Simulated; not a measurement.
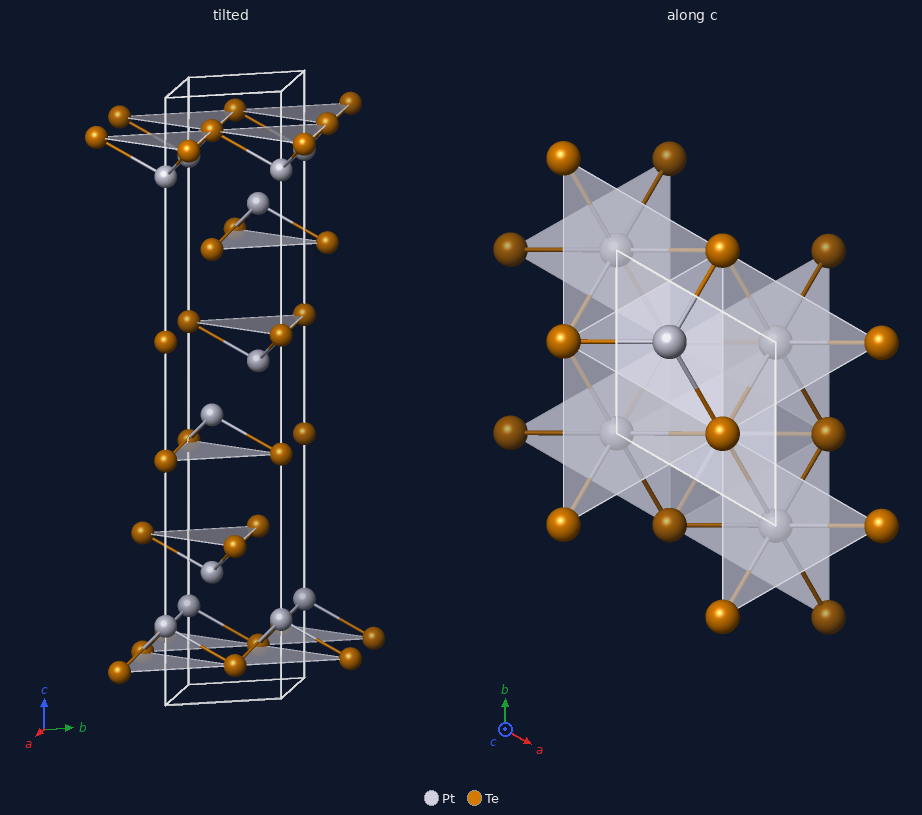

View slightly off an axis and along the c axis, drawn as a polyhedral model. The edges of the drawn cell (a repeat of the simulation cell) are marked. Some atoms of the next cells are drawn as well.

TePt, a = 3.98 Å, b = 3.97 Å, c = 19.98 Å, α = 90.00°, β = 90.00°, γ = 120.12°.

Computational set-up: DFT r2SCAN, scalar-relativistic, plane waves, PAW, plane-wave cutoff 500 eV, k-points about 0.15 Å⁻¹ apart, Gaussian smearing of 0.15 eV, no spin polarisation.

Predict the gap.

No gap: in this calculation bands cross the Fermi level.

How far is the cell from zero pressure?

The computed pressure is 1.9 GPa (compressed: it would expand).

Starting structure: a structure as deposited in the Crystallography Open Database. The cell was then strained or its atoms displaced on purpose. It was the input of a calculation with the program.

The r2SCAN single point behind this (4 atoms in its input) took 2.9 min of wall time on one thread of Intel Xeon Platinum 8259CL (Skylake/Cascade Lake), with a peak memory of 1.7 GiB. The host was shared, and the program was a development build.
